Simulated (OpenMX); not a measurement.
## WC: 7 runs along one coordinate

System: WC (P-6m2, 2 atoms in the cell).
Method: Kohn-Sham DFT of a periodic cell, PBE, OpenMX 2013 PBE set, no spin polarisation (OpenMX 3.8.5).

The 7 runs differ only in the geometry, by an even scaling of the cell at fixed fractional positions. The structure derives from an entry of the Crystallography Open Database.

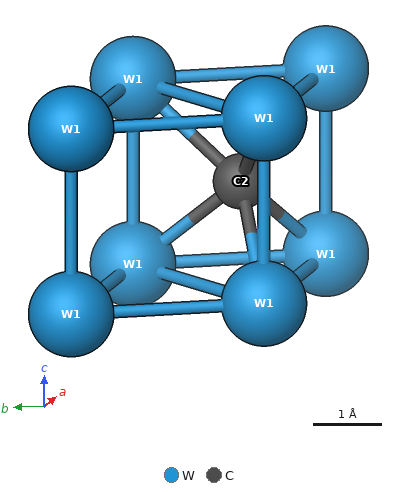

Figure 1. The structure of run 4 (ball-and-stick view of the cell of the calculation, seen at an oblique angle; atoms are numbered from 1 in the order of the input). An atom can appear more than once, as a periodic image.

**Input of run 4**
```
System.CurrrentDirectory             ./
System.Name                          WC
DATA.PATH                            ./DFT_DATA13
level.of.stdout                      1
level.of.fileout                     0
Species.Number                       2
<Definition.of.Atomic.Species
  W   W7.0-s3p2d2            W_PBE13
  C   C6.0-s2p2              C_PBE13
Definition.of.Atomic.Species>

Atoms.Number                         2
Atoms.SpeciesAndCoordinates.Unit     FRAC
<Atoms.SpeciesAndCoordinates
    1  W     0.0000000000    0.0000000000    0.0000000000   6.000  6.000
    2  C     0.6666666667    0.3333333333    0.5000000000   2.000  2.000
Atoms.SpeciesAndCoordinates>

Atoms.UnitVectors.Unit               Ang
<Atoms.UnitVectors
     2.9065000000    0.0000000000    0.0000000000
    -1.4532500000    2.5171028361    0.0000000000
     0.0000000000    0.0000000000    2.8366000000
Atoms.UnitVectors>

scf.XcType                           GGA-PBE
scf.SpinPolarization                 off
scf.ElectronicTemperature            580.226
scf.energycutoff                     400.0
scf.maxIter                          100
scf.EigenvalueSolver                 band
scf.Kgrid                            11 11 9
scf.Mixing.Type                      rmm-diisk
scf.Init.Mixing.Weight               0.05
scf.Min.Mixing.Weight                0.001
scf.Max.Mixing.Weight                0.3
scf.Mixing.History                   25
scf.Mixing.StartPulay                8
scf.criterion                        1.0e-8
scf.stress.tensor                    on
MD.Type                              nomd
Band.dispersion                      on
Band.Nkpath                          9
<Band.kpath
   10   0.000000  0.000000  0.000000    0.500000  0.000000  0.000000  G M
    6   0.500000  0.000000  0.000000    0.333333  0.333333  0.000000  M K
   11   0.333333  0.333333  0.000000    0.000000  0.000000  0.000000  K G
    9   0.000000  0.000000  0.000000    0.000000  0.000000  0.500000  G A
   10   0.000000  0.000000  0.500000    0.500000  0.000000  0.500000  A L
    6   0.500000  0.000000  0.500000    0.333333  0.333333  0.500000  L H
   11   0.333333  0.333333  0.500000    0.000000  0.000000  0.500000  H A
    9   0.500000  0.000000  0.500000    0.500000  0.000000  0.000000  L M
    9   0.333333  0.333333  0.000000    0.333333  0.333333  0.500000  K H
Band.kpath>
```

Command:
```bash
openmx WC.dat -nt 1 > WC.std
```

Run 5 has the same physical settings and fractional positions; its lattice vectors (Å) are:
```
   2.925749    0.000000    0.000000
  -1.462874    2.533773    0.000000
   0.000000    0.000000    2.855386
```

**Results, with one run withheld**

```tsv
run	volume per atom (Å³)	free energy per atom, from the lowest run given (meV)
1	9.754	108.60
2	9.961	62.37
3	10.169	29.66
4	10.376	9.14
5	10.584	?
6	10.791	0.00
7	10.999	9.24
```

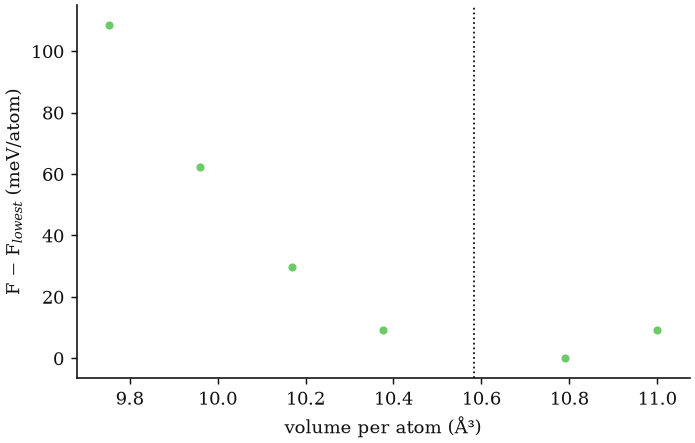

Figure 2. Free energy per atom of the runs given; the dotted line marks run 5.

Estimate the energy of run 5 from the others.

A cubic polynomial in V^(−2/3) (the Birch–Murnaghan form), fitted to the 6 runs given, misses them by at most 0.05 meV per atom. With x = V^(−2/3) − 0.21088 Å⁻², it reads F = 13.035 + 6187 x + 6.6821e+05 x² + 7.2517e+05 x³ (meV per atom). At run 5 it gives −0.36 meV per atom, and the run itself gives −0.34. The fit has its minimum at 10.679 Å³ per atom, where V d²F/dV² gives 373 GPa. Cell shape and fractional positions are held, so this is the stiffness under even scaling; the relaxed bulk modulus wasn't computed.

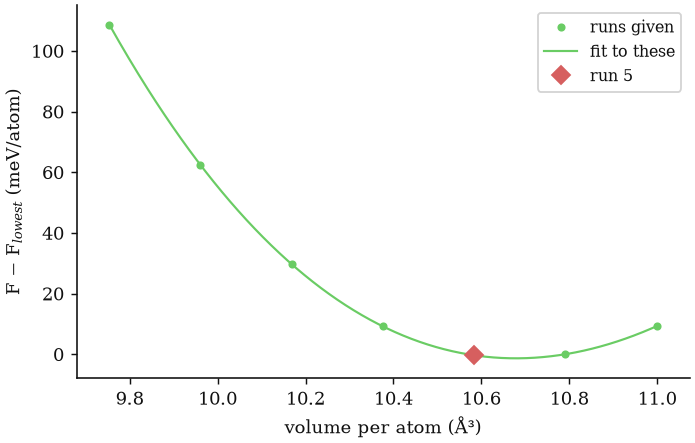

Figure 3. The fit and the withheld run.

**Some lines of the output (run 5)**
```
[...]
  Cell_Volume =    142.845335663336 (Bohr^3)
        Total energy (Hartree) at MD = 1
   kloop=0
   kloop=1
   kloop=544
```

Notes: Spin–orbit coupling is left out, which matters for W. With a small basis of atomic orbitals these values can differ much from converged plane-wave results.

Wall time of the runs with 2 atoms in the input: PBE single point (6 runs), 67 to 81 s each; PBE band structure, 83 s. They ran on one thread of Arm Neoverse V1. The times give a sense of scale, and aren't a controlled comparison. The hosts were shared with other jobs.
